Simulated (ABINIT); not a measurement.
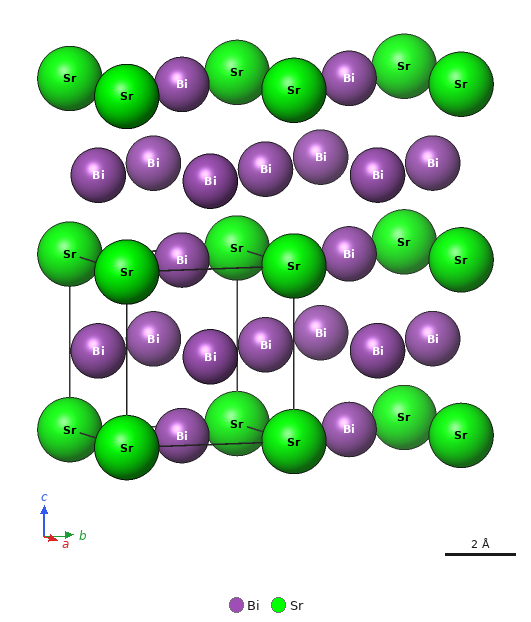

Fig. 1: The input geometry (spheres-only view of the cell of the calculation, repeated 1 × 2 × 2, seen slightly off an axis).

# Optical-spectrum calculation of SrBi₃ (part 1 of 2)

- system: SrBi₃ (4 atoms in the cell)
- method: Kohn-Sham DFT of a periodic cell, LDA, HGH LDA, no spin polarisation (ABINIT 10.8.3)

The structure derives from a Materials Project entry.

Log:
```
.Version 10.8.3 of ABINIT
 DATASET    1 : space group Pm -3 m (#221); Bravais cP (primitive cubic)
================================================================================
 Values of the parameters that define the memory need for DATASET  1.
     intxc =       0    ionmov =       0      iscf =       7    lmnmax =       6
     lnmax =       6     mgfft =      36  mpssoang =       3    mqgrid =    3001
     natom =       4  nloc_mem =       1    nspden =       1   nspinor =       1
    nsppol =       1      nsym =      48    n1xccc =       0    ntypat =       2
    occopt =       7   xclevel =       1
       mpw =        2218          nfft =       46656          nkpt =          20
================================================================================
================================================================================

 DATASET    2 : space group Pm -3 m (#221); Bravais cP (primitive cubic)
================================================================================
 Values of the parameters that define the memory need for DATASET  2.
     intxc =       0    ionmov =       0      iscf =      -3    lmnmax =       6
     lnmax =       6     mgfft =      36  mpssoang =       3    mqgrid =    3001
     natom =       4  nloc_mem =       1    nspden =       1   nspinor =       1
    nsppol =       1      nsym =      48    n1xccc =       0    ntypat =       2
    occopt =       7   xclevel =       1
       mpw =        2218          nfft =       46656          nkpt =          20
================================================================================
================================================================================

 DATASET    3 : space group Pm -3 m (#221); Bravais cP (primitive cubic)
================================================================================
 Values of the parameters that define the memory need for DATASET  3.
     intxc =       0    ionmov =       0      iscf =       7    lmnmax =       6
     lnmax =       6     mgfft =      36  mpssoang =       3    mqgrid =    3001
     natom =       4  nloc_mem =       1    nspden =       1   nspinor =       1
    nsppol =       1      nsym =      48    n1xccc =       0    ntypat =       2
    occopt =       7   xclevel =       1
       mpw =        2218          nfft =       46656          nkpt =          20
================================================================================
================================================================================

--------------------------------------------------------------------------------
------------- Echo of variables that govern the present computation ------------
--------------------------------------------------------------------------------
 -outvars: echo values of preprocessed input variables --------
            acell      9.5473103639E+00  9.5473103639E+00  9.5473103639E+00 Bohr
              amu      2.08980370E+02  8.76200000E+01
             ecut      1.40000000E+01 Hartree
           getden1          0
           getden2          1
           getden3          0
           getwfk1          0
           getwfk2          0
           getwfk3          2
             iscf1          7
             iscf2         -3
             iscf3          7
              ixc           7
           jdtset        1    2    3
         kptrlatt        8    0    0      0    8    0      0    0    8
          kptrlen      7.63784829E+01
            natom           4
            nband1         13
            nband2         20
            nband3         16
           nbdbuf1          0
           nbdbuf2          4
           nbdbuf3          0
           ndtset           3
            ngfft          36      36      36
             nkpt          20
            nstep1         80
            nstep2        120
            nstep3         80
             nsym          48
           ntypat           2
           occopt           7
        optdriver1          0
        optdriver2          0
        optdriver3          8
           prtden1          1
           prtden2          0
           prtden3          1
        prtebands           0
           prteig           0
           prtevk1          0
           prtevk2          0
           prtevk3          1
            prtwf1          0
            prtwf2          1
            prtwf3          1
           shiftk      5.00000000E-01  5.00000000E-01  5.00000000E-01
          spgroup         221
           tolvrs1     1.00000000E-12
           tolvrs2     0.00000000E+00
           tolvrs3     0.00000000E+00
           tolwfr1     0.00000000E+00
           tolwfr2     1.00000000E-12
           tolwfr3     0.00000000E+00
           tsmear      4.99791000E-03 Hartree
            typat      1  1  1  2
         wfk_task1          0
         wfk_task2          0
         wfk_task3          7
           xangst      0.0000000000E+00  2.5261095333E+00  2.5261095333E+00
                       2.5261095333E+00  0.0000000000E+00  2.5261095333E+00
                       2.5261095333E+00  2.5261095333E+00  0.0000000000E+00
                       0.0000000000E+00  0.0000000000E+00  0.0000000000E+00
            xcart      0.0000000000E+00  4.7736551819E+00  4.7736551819E+00
                       4.7736551819E+00  0.0000000000E+00  4.7736551819E+00
                       4.7736551819E+00  4.7736551819E+00  0.0000000000E+00
                       0.0000000000E+00  0.0000000000E+00  0.0000000000E+00
             xred      0.0000000000E+00  5.0000000000E-01  5.0000000000E-01
                       5.0000000000E-01  0.0000000000E+00  5.0000000000E-01
                       5.0000000000E-01  5.0000000000E-01  0.0000000000E+00
                       0.0000000000E+00  0.0000000000E+00  0.0000000000E+00
            znucl       83.00000   38.00000

================================================================================

 chkinp: Checking input parameters for consistency, jdtset=   1.

 chkinp: Checking input parameters for consistency, jdtset=   2.

 chkinp: Checking input parameters for consistency, jdtset=   3.

================================================================================
== DATASET  1 ==================================================================

--- !DatasetInfo
iteration_state: {dtset: 1, }
dimensions: {natom: 4, nkpt: 20, mband: 13, nsppol: 1, nspinor: 1, nspden: 1, mpw: 2218, }
cutoff_energies: {ecut:  14.0, pawecutdg:  -1.0, }
electrons: {nelect:   1.70000000E+01, charge:   0.00000000E+00, occopt:   7.00000000E+00, tsmear:   4.99791000E-03, }
meta: {optdriver: 0, ionmov: 0, optcell: 0, iscf: 7, paral_kgb: 0, }
...

 Exchange-correlation functional for the present dataset will be:
  LDA: Perdew-Wang 92 LSD fit to Ceperley-Alder data - ixc=7
  J.P.Perdew and Y.Wang, PRB 45, 13244 (1992)

 Real(R)+Recip(G) space primitive vectors, cartesian coordinates (Bohr,Bohr^-1):
 R(1)=  9.5473104  0.0000000  0.0000000  G(1)=  0.1047415  0.0000000  0.0000000
 R(2)=  0.0000000  9.5473104  0.0000000  G(2)=  0.0000000  0.1047415  0.0000000
 R(3)=  0.0000000  0.0000000  9.5473104  G(3)=  0.0000000  0.0000000  0.1047415
 Unit cell volume ucvol=  8.7024818E+02 bohr^3
 Angles (23,13,12)=  9.00000000E+01  9.00000000E+01  9.00000000E+01 degrees

 getcut: wavevector=  0.0000  0.0000  0.0000  ngfft=  36  36  36
         ecut(hartree)=     14.000   => boxcut(ratio)=   2.23868

 getcut : COMMENT -
  Note that boxcut > 2.2 ; recall that boxcut=Gcut(box)/Gcut(sphere) = 2
  is sufficient for exact treatment of convolution.
  Such a large boxcut is a waste : you could raise ecut
  e.g. ecut=   17.540933 Hartrees makes boxcut=2

--- Pseudopotential description ------------------------------------------------
- pspini: atom type   1  psp file is ./Bi.hgh
  83.00000   5.00000     10605                znucl, zion, pspdat
    3    1    2    0      2001   0.00000      pspcod,pspxc,lmax,lloc,mmax,r2well

 pspatm : COMMENT -
  the projectors are not normalized,
  so that the KB energies are not consistent with
  definition in PRB44, 8503 (1991).
  However, this does not influence the results obtained hereafter.

- pspini: atom type   2  psp file is ./Sr.hgh
  38.00000   2.00000     10605                znucl, zion, pspdat
    3    1    2    0      2001   0.00000      pspcod,pspxc,lmax,lloc,mmax,r2well

 pspatm : COMMENT -
  the projectors are not normalized,
  so that the KB energies are not consistent with
  definition in PRB44, 8503 (1991).
  However, this does not influence the results obtained hereafter.

   2.12993231E+03                                ecore*ucvol(ha*bohr**3)
--------------------------------------------------------------------------------

================================================================================

--- !BeginCycle
iteration_state: {dtset: 1, }
solver: {iscf: 7, nstep: 80, nline: 4, wfoptalg: 0, }
tolerances: {tolvrs: 1.00E-12, }
...

     iter   Etot(hartree)      deltaE(h)  residm     vres2
 ETOT  1  -17.581835377051    -1.758E+01 1.537E-02 8.199E+01
 ETOT  2  -17.620682719527    -3.885E-02 1.304E-03 4.436E+00
 ETOT  3  -17.621906962103    -1.224E-03 1.398E-03 2.145E-02
 ETOT  4  -17.621920986617    -1.402E-05 5.046E-04 2.046E-03
 ETOT  5  -17.621921807041    -8.204E-07 3.428E-04 6.863E-05
 ETOT  6  -17.621921846270    -3.923E-08 4.605E-04 2.507E-06
 ETOT  7  -17.621921847802    -1.531E-09 1.948E-04 2.990E-08
 ETOT  8  -17.621921847851    -4.886E-11 1.899E-04 3.795E-09
 ETOT  9  -17.621921847855    -4.622E-12 1.398E-04 1.842E-10
 ETOT 10  -17.621921847855     1.243E-13 7.675E-05 5.703E-13

 At SCF step   10       vres2   =  5.70E-13 < tolvrs=  1.00E-12 =>converged.

 Cartesian components of stress tensor (hartree/bohr^3)
  sigma(1 1)=  1.44638914E-04  sigma(3 2)=  0.00000000E+00
  sigma(2 2)=  1.44638914E-04  sigma(3 1)=  0.00000000E+00
  sigma(3 3)=  1.44638914E-04  sigma(2 1)=  0.00000000E+00

--- !ResultsGS
iteration_state: {dtset: 1, }
comment   : Summary of ground state results
lattice_vectors:
- [  9.5473104,   0.0000000,   0.0000000, ]
- [  0.0000000,   9.5473104,   0.0000000, ]
- [  0.0000000,   0.0000000,   9.5473104, ]
lattice_lengths: [   9.54731,    9.54731,    9.54731, ]
lattice_angles: [ 90.000,  90.000,  90.000, ] # degrees, (23, 13, 12)
lattice_volume:   8.7024818E+02
convergence: {deltae:  1.243E-13, res2:  5.703E-13, residm:  7.675E-05, diffor: null, }
etotal    :  -1.76219218E+01
entropy   :   0.00000000E+00
fermie    :   5.66879061E-02
cartesian_stress_tensor: # hartree/bohr^3
- [  1.44638914E-04,   0.00000000E+00,   0.00000000E+00, ]
- [  0.00000000E+00,   1.44638914E-04,   0.00000000E+00, ]
- [  0.00000000E+00,   0.00000000E+00,   1.44638914E-04, ]
pressure_GPa:  -4.2554E+00
xred      :
- [  0.0000E+00,   5.0000E-01,   5.0000E-01, Bi]
- [  5.0000E-01,   0.0000E+00,   5.0000E-01, Bi]
- [  5.0000E-01,   5.0000E-01,   0.0000E+00, Bi]
- [  0.0000E+00,   0.0000E+00,   0.0000E+00, Sr]
cartesian_forces: # hartree/bohr
- [ -0.00000000E+00,  -0.00000000E+00,  -0.00000000E+00, ]
- [ -0.00000000E+00,  -0.00000000E+00,  -0.00000000E+00, ]
- [ -0.00000000E+00,  -0.00000000E+00,  -0.00000000E+00, ]
- [ -0.00000000E+00,  -0.00000000E+00,  -0.00000000E+00, ]
force_length_stats: {min:   0.00000000E+00, max:   0.00000000E+00, mean:   0.00000000E+00, }
...

 Integrated electronic density in atomic spheres:
 ------------------------------------------------
 Atom  Sphere_radius  Integrated_density
    1        2.00000          1.43161656
    2        2.00000          1.43161656
    3        2.00000          1.43161656
    4        2.00000          0.16738437
================================================================================

 ----iterations are completed or convergence reached----

 Mean square residual over all n,k,spin=   88.541E-08; max=  76.745E-06
 reduced coordinates (array xred) for    4 atoms
       0.000000000000      0.500000000000      0.500000000000
       0.500000000000      0.000000000000      0.500000000000
       0.500000000000      0.500000000000      0.000000000000
       0.000000000000      0.000000000000      0.000000000000
 rms dE/dt=  0.0000E+00; max dE/dt=  0.0000E+00; dE/dt below (all hartree)
    1       0.000000000000      0.000000000000      0.000000000000
    2       0.000000000000      0.000000000000      0.000000000000
    3       0.000000000000      0.000000000000      0.000000000000
    4       0.000000000000      0.000000000000      0.000000000000
```

Timing: the ABINIT run behind this (4 atoms in its input) took 43 s (wall time) on one thread of Arm Neoverse V2. The host was shared with other jobs.
